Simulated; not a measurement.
System: InP₃, space group R-3m (No. 166).

Starting cell:
```xyz
8
Lattice="3.7165 2.1457 3.2769 -3.7165 2.1457 3.2769 0.0000 -4.2914 3.2769" Properties=species:S:1:pos:R:3 pbc="T T T"
In    0.0000    0.0000    2.6889
In    0.0000    0.0000    7.1419
P     2.0562   -1.1871    5.9998
P     0.0000    2.3743    5.9998
P    -2.0562   -1.1871    5.9998
P    -2.0562    1.1871    3.8310
P     2.0562    1.1871    3.8310
P     0.0000   -2.3743    3.8310
```

Computed with an electronic-structure code: harmonic phonon frequencies at the zone centre with atoms at rest in the given cell, without the long-range term of polar modes, the three translations left out, imaginary frequencies are negative; plane waves with PAW datasets, Γ-centred k mesh. Level: PBEsol, no spin polarisation.

wave cutoff 420 eV; k mesh 6×6×6; occupations Fermi–Dirac; smearing width 0.15 eV; pressure 0 GPa; phonon method linear response.

Predict the zone-centre optical phonon frequencies (the three acoustic modes are left out).

No frequency is imaginary, so the structure is stable to these displacements (zone-boundary modes weren't tested here). The highest mode lies at 408.7 cm⁻¹. The optical modes lie at 71.0 (×2), 78.9, 122.6, 129.0, 130.6 (×2), 141.8 (×2), 276.2 (×2), 289.4 (×2), 313.6, 334.7, 389.0, 404.9 (×2), 406.0 (×2), 408.7 cm⁻¹.

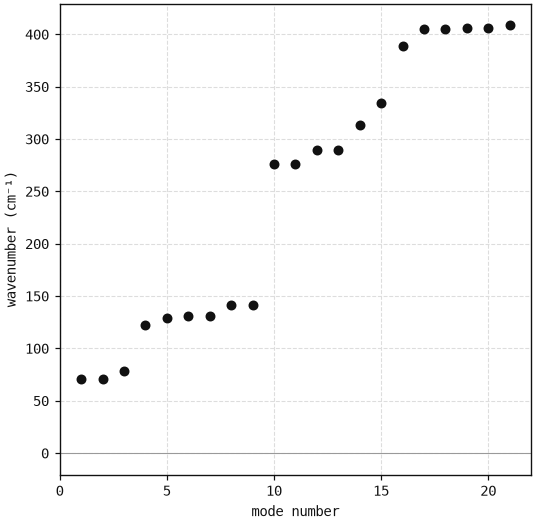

Keep in mind: metal sensitive to the k mesh.

The PBEsol phonon run behind this took 1.8 min (wall time) on 4 threads of Arm Neoverse V1, with a peak memory of 2.5 GiB. The command was `dft run input.yaml --threads 4 --pin off --max-ram 12288MiB --backend cpu --events-out ev --progress --plain --runs-dir out`. The host was shared with other jobs. The program was a development build.
